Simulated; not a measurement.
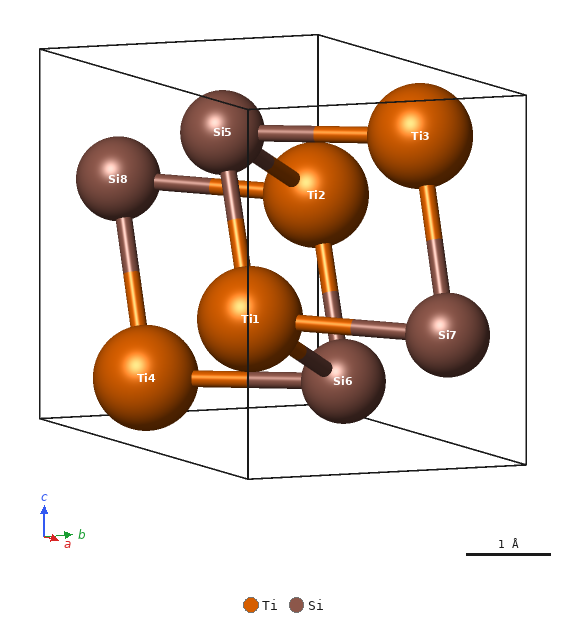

Fig. 1: The structure (ball-and-stick view of the cell of the calculation, seen slightly off an axis; atoms are numbered from 1 in the order of the input). An atom can appear more than once, as a periodic image. Near neighbours in the periodic cell (some may lie outside the picture): Ti has 7 Si at 2.32 to 2.67 Å; Si has 2 Si at 2.31 Å and 7 Ti at 2.32 to 2.67 Å.

## Two runs on TiSi

System: TiSi (Pnma, 8 atoms in the cell).
Method of the first run: DFT PBEsol, scalar-relativistic, plane waves, PAW, no spin polarisation.

The structure derives from a Materials Project entry. Text and figures count atoms from 1; the logs count them from 0 in places.

### Input file, the first run
```yaml
crystal:
  lattice:
    - [6.451812862, 0.0, 0.0]
    - [0.0, 3.6224438893, 0.0]
    - [0.0, 0.0, 4.4674176712]
  atoms:
    - { symbol: Ti, position: [0.6761122807, 0.25, 0.3705866206] }
    - { symbol: Ti, position: [0.3238877193, 0.75, 0.6294133794] }
    - { symbol: Ti, position: [0.8238877193, 0.75, 0.8705866206] }
    - { symbol: Ti, position: [0.1761122807, 0.25, 0.1294133794] }
    - { symbol: Si, position: [0.54412113, 0.25, 0.8536272412] }
    - { symbol: Si, position: [0.45587887, 0.75, 0.1463727588] }
    - { symbol: Si, position: [0.95587887, 0.75, 0.3536272412] }
    - { symbol: Si, position: [0.04412113, 0.25, 0.6463727588] }
basis:
  ecutwfc: 420
kpoints:
  mp_grid: { grid: [6, 12, 8] }
hamiltonian:
  xc: pbesol
scf:
  occupations: { method: gaussian, width: 0.15 }
output:
  forces: true
  stress: true
  eigenvalues: true
```

Command:
```bash
dft run input.yaml --threads 2 --pin off --max-ram 5120MiB --backend cpu --events-out ev --progress --plain --runs-dir out
```

Hardware: 2 threads of Arm Neoverse N1, 24 GiB of memory available, shared host.

### Output, shortened to warnings, some set-up lines, iterations and results (the first run)
```
Basis set: ecut = 420 eV, 2039 PW (Γ), exchange–correlation on 90×50×60 points (8 copies of the dense FFT grid, shifted against one another)
Symmetry: 8 space group operations
k-points: 140 of 576
Initial density: superposition of atomic densities (neutral atoms: chi_scale 0, normalization atom), corrected by the library's trained network
[...]
SCF iter   1: F=—  HF=-12386.668214 eV  |F-HF|=—  |Δ(HF+E_count)|=         —  Δρ=5.86e-3  dr2=3.64e-2  ethr=1.77e-3  ⟨swp⟩=5.7  Hψ=23228  notcnv=0
SCF iter   2: F=—  HF=-12386.659161 eV  |F-HF|=—  |Δ(HF+E_count)|=   9.05e-3  Δρ=3.18e-3  dr2=1.30e-2  ethr=5.69e-5  ⟨swp⟩=1.9  Hψ=7389  notcnv=0
SCF iter   3: F=—  HF=-12386.655308 eV  |F-HF|=—  |Δ(HF+E_count)|=   3.85e-3  Δρ=4.98e-4  dr2=3.73e-4  ethr=2.03e-5  ⟨swp⟩=2.0  Hψ=7455  notcnv=0
SCF iter   4: F=—  HF=-12386.655189 eV  |F-HF|=—  |Δ(HF+E_count)|=   1.19e-4  Δρ=1.31e-4  dr2=1.78e-5  ethr=5.83e-7  ⟨swp⟩=2.1  Hψ=8031  notcnv=0
SCF iter   5: F=—  HF=-12386.655129 eV  |F-HF|=—  |Δ(HF+E_count)|=   6.04e-5  Δρ=3.67e-5  dr2=1.67e-6  ethr=2.78e-8  ⟨swp⟩=2.0  Hψ=7424  notcnv=0
SCF iter   6: F=-12386.655128 eV  HF=-12386.655128 eV  |F-HF|=5.56e-8  |Δ(HF+E_count)|=   3.95e-7  Δρ=9.67e-6  dr2=9.59e-8  ethr=1.56e-10  ⟨swp⟩=7.4  Hψ=26770  notcnv=0
SCF 1 converged in 6 iterations: F = -12386.655128 eV  dr2 = 9.59e-8
SCF converged after 6 iterations
Free energy (F): -12386.655128 eV
Harris-Foulkes:  -12386.655128 eV  (|F-HF|=5.56e-8)
Internal energy: -12386.633271 eV  (E = F + TS)
E sigma→0 (E₀):  -12386.644199 eV
Entropy (-TS):   -0.021858 eV (-2.732 meV/atom)
Fermi energy:    14.693722 eV
--- Per-component energies (eV) ---
  E_band       = -420.512676
  E_kinetic    = 1294.790258
  E_local      = -3459.874352  (includes V_loc(G=0)·N_el)
  E_nonlocal   = 146.449484
  E_hartree    = 1497.801395
  E_xc         = -625.899448
  E_vxc        = -699.946959  (∫ρ·V_xc dr)
  E_paw        = -6090.039803  (= ΣΔE_a)
  E_vpaw       = -697.522531  (= ΣTr[D̂ρ^β])
  E_aug_tail   = 0.000480  (compensation charges beyond the density's cutoff)
  E_ewald      = -5150.545064
  E_core_change = 0.683780  (= ΣΔE_core)
  E_smearing   = -0.021858  (= −TS)
  E_closure    = -0.000000  (closes the sum)
  Σ components = -12386.655128   (vs F -12386.655128, Δ=0.00e0)
--- Forces (eV/Å), atoms counted from 1 ---
  atom   1  Ti     1.09370370     0.00000000    -0.50197817
  atom   2  Ti    -1.09370370     0.00000000     0.50197817
  atom   3  Ti    -1.09370370     0.00000000    -0.50197817
  atom   4  Ti     1.09370370     0.00000000     0.50197817
  atom   5  Si    -0.29267959    -0.00000000     0.04363571
  atom   6  Si     0.29267959     0.00000000    -0.04363571
  atom   7  Si     0.29267959    -0.00000000     0.04363571
  atom   8  Si    -0.29267959     0.00000000    -0.04363571
  max |Σ_I F_I| component: 7.81e-18 eV/Å
--- Stress (GPa, compression-positive) ---
        9.566703       0.000000       0.000000
        0.000000       8.289914       0.000000
        0.000000       0.000000      54.999639
  P = ⅓ Tr σ = 24.2854 GPa (242.854 kbar)
```

The second run used a changed input.

### The two runs side by side

| quantity | the first run | the second run |
| --- | --- | --- |
| outcome | converged | converged |
| free energy per atom (eV) | −1548.3319 | −1548.5409 |
| energy per atom, smearing taken to zero (eV) | −1548.3305 | −1548.5392 |
| gap on the mesh (eV) | 0.00 | 0.00 |
| pressure (GPa) | 24.29 | −3.67 |
| volume per atom (Å³) | 13.05 | 14.86 |
| largest force (eV/Å) | 1.203 | 0.158 |
| SCF iterations | 6 | 7 |
| irreducible k-points | 140 | 140 |
| plane waves at Γ | 2039 | 2301 |
| wall time (shared host) | 29 s | 35 s |

Which change of the input explains these differences?

The change (lines with − go, lines with + come):
```diff
-    - [0.0, 0.0, 4.4674176712]
+    - [0.0, 0.0, 5.0878923477]
```

With the same functional and potentials, the second run lies 209.0 meV per atom lower. The pressure goes from 24.29 to −3.67 GPa. The largest force goes from 1.203 to 0.158 eV/Å. The volume per atom goes from 13.05 to 14.86 Å³. The SCF takes 7 iterations against 6. The plane waves at Γ go from 2039 to 2301.

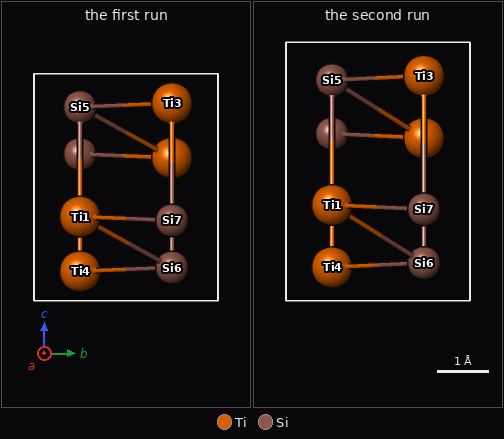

Fig. 2: The two input geometries at one scale (ball-and-stick view of the cell of the calculation, along the a axis). The atoms keep their places relative to the cell (all moves are under 0.005 Å). Cell: a stays at 6.452 Å, b stays at 3.622 Å, c 4.467 → 5.088 Å (+13.9 %). Volume +13.9 %. Among the contacts that change: Si–Ti 2.461 → 2.765 Å, Si–Ti 2.320 → 2.601 Å, Si–Si 2.305 → 2.413 Å, Si–Ti 2.675 → 2.758 Å.

### Output, shortened to warnings, some set-up lines, iterations and results (the second run)
```
Basis set: ecut = 420 eV, 2301 PW (Γ), exchange–correlation on 90×50×72 points (8 copies of the dense FFT grid, shifted against one another)
Symmetry: 8 space group operations
k-points: 140 of 576
Initial density: superposition of atomic densities (neutral atoms: chi_scale 0, normalization atom), corrected by the library's trained network
[...]
SCF iter   1: F=—  HF=-12388.337381 eV  |F-HF|=—  |Δ(HF+E_count)|=         —  Δρ=5.03e-3  dr2=2.68e-2  ethr=1.77e-3  ⟨swp⟩=5.8  Hψ=23029  notcnv=0
SCF iter   2: F=—  HF=-12388.330286 eV  |F-HF|=—  |Δ(HF+E_count)|=   7.10e-3  Δρ=2.66e-3  dr2=9.42e-3  ethr=4.19e-5  ⟨swp⟩=2.2  Hψ=7630  notcnv=0
SCF iter   3: F=—  HF=-12388.327562 eV  |F-HF|=—  |Δ(HF+E_count)|=   2.72e-3  Δρ=4.89e-4  dr2=3.98e-4  ethr=1.47e-5  ⟨swp⟩=2.0  Hψ=7420  notcnv=0
SCF iter   4: F=—  HF=-12388.327438 eV  |F-HF|=—  |Δ(HF+E_count)|=   1.24e-4  Δρ=1.31e-4  dr2=2.74e-5  ethr=6.22e-7  ⟨swp⟩=2.3  Hψ=8647  notcnv=0
SCF iter   5: F=—  HF=-12388.327460 eV  |F-HF|=—  |Δ(HF+E_count)|=   2.17e-5  Δρ=4.71e-5  dr2=3.16e-6  ethr=4.28e-8  ⟨swp⟩=2.0  Hψ=7601  notcnv=0
SCF iter   6: F=—  HF=-12388.327459 eV  |F-HF|=—  |Δ(HF+E_count)|=   6.65e-7  Δρ=1.25e-5  dr2=2.00e-7  ethr=4.94e-9  ⟨swp⟩=2.5  Hψ=8741  notcnv=0
SCF iter   7: F=-12388.327459 eV  HF=-12388.327459 eV  |F-HF|=1.83e-9  |Δ(HF+E_count)|=   4.82e-8  Δρ=2.28e-6  dr2=6.03e-9  ethr=1.56e-10  ⟨swp⟩=9.0  Hψ=22179  notcnv=0
SCF 1 converged in 7 iterations: F = -12388.327459 eV  dr2 = 6.03e-9
SCF converged after 7 iterations
Free energy (F): -12388.327459 eV
Harris-Foulkes:  -12388.327459 eV  (|F-HF|=1.83e-9)
Internal energy: -12388.299578 eV  (E = F + TS)
E sigma→0 (E₀):  -12388.313519 eV
Entropy (-TS):   -0.027881 eV (-3.485 meV/atom)
Fermi energy:    12.785230 eV
--- Per-component energies (eV) ---
  E_band       = -551.736192
  E_kinetic    = 1264.328094
  E_local      = -3727.467993  (includes V_loc(G=0)·N_el)
  E_nonlocal   = 141.123859
  E_hartree    = 1574.132351
  E_xc         = -614.695203
  E_vxc        = -685.379289  (∫ρ·V_xc dr)
  E_paw        = -6086.405903  (= ΣΔE_a)
  E_vpaw       = -692.605476  (= ΣTr[D̂ρ^β])
  E_aug_tail   = 0.000463  (compensation charges beyond the density's cutoff)
  E_ewald      = -4939.999028
  E_core_change = 0.683780  (= ΣΔE_core)
  E_smearing   = -0.027881  (= −TS)
  E_closure    = 0.000000  (closes the sum)
  Σ components = -12388.327459   (vs F -12388.327459, Δ=0.00e0)
--- Forces (eV/Å), atoms counted from 1 ---
  atom   1  Ti    -0.14362571    -0.00000000     0.06604031
  atom   2  Ti     0.14362571     0.00000000    -0.06604031
  atom   3  Ti     0.14362571    -0.00000000     0.06604031
  atom   4  Ti    -0.14362571     0.00000000    -0.06604031
  atom   5  Si    -0.01124597     0.00000000     0.00444156
  atom   6  Si     0.01124597     0.00000000    -0.00444156
  atom   7  Si     0.01124597     0.00000000     0.00444156
  atom   8  Si    -0.01124597     0.00000000    -0.00444156
  max |Σ_I F_I| component: 3.12e-17 eV/Å
--- Stress (GPa, compression-positive) ---
       -1.301271       0.000000       0.000000
        0.000000      -1.662761       0.000000
        0.000000       0.000000      -8.056112
  P = ⅓ Tr σ = -3.6734 GPa (-36.734 kbar)
```
